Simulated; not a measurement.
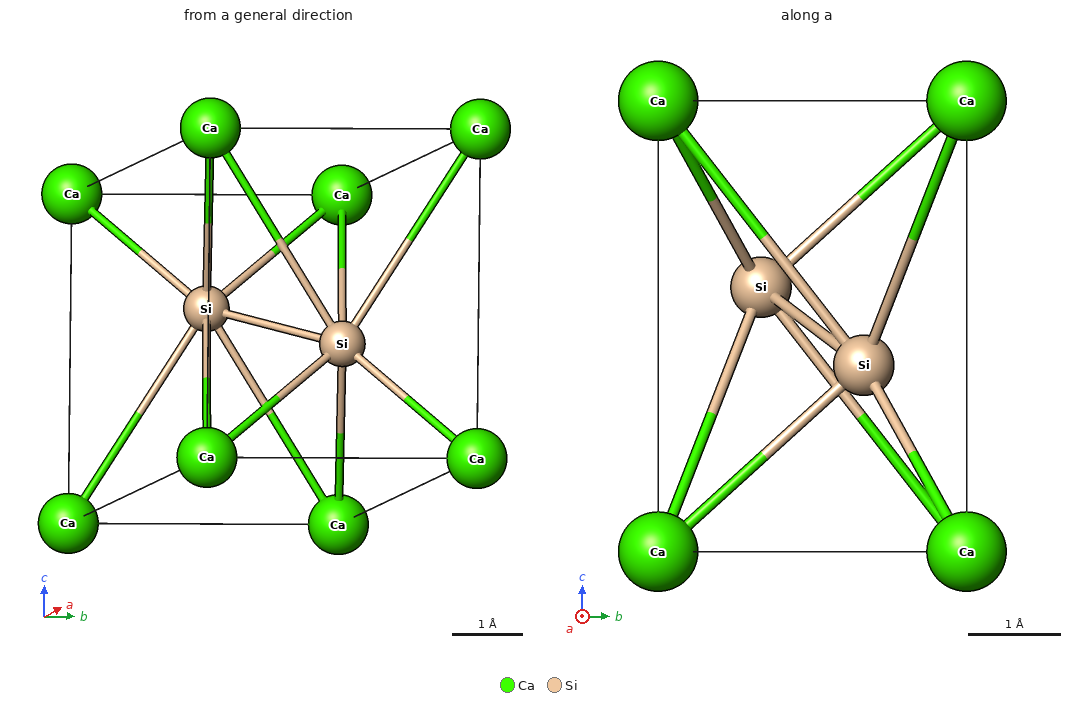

A ball-and-stick picture of a crystal structure, seen from a general direction and along the a axis. Thin lines show the conventional unit cell, with boundary atoms drawn in all their periodic places.

Unit-cell dimensions: a = 3.89 Å, b = 3.89 Å, c = 4.93 Å, α = 89.43°, β = 88.85°, γ = 60.00°.

Pairs joined by sticks: Ca–Si up to 3.73 Å, Si–Si up to 2.58 Å (cut-off distances).

Formula?

CaSi2. The cell holds 1 Ca, 2 Si, counting shared atoms by their share.

Name the space group.

P-1 (No. 2), with Ca on 1a and Si on 2i.

The model was built from a structure based on an entry of the Crystallography Open Database. Later steps of the study changed the cell or its atoms. The atoms were relaxed in a fixed cell with DFT PBE, scalar-relativistic, plane waves, PAW.

The PBE relaxation behind this (3 atoms in its input) needed 79 s of wall time on one thread (processor not recorded). The program was a development build.
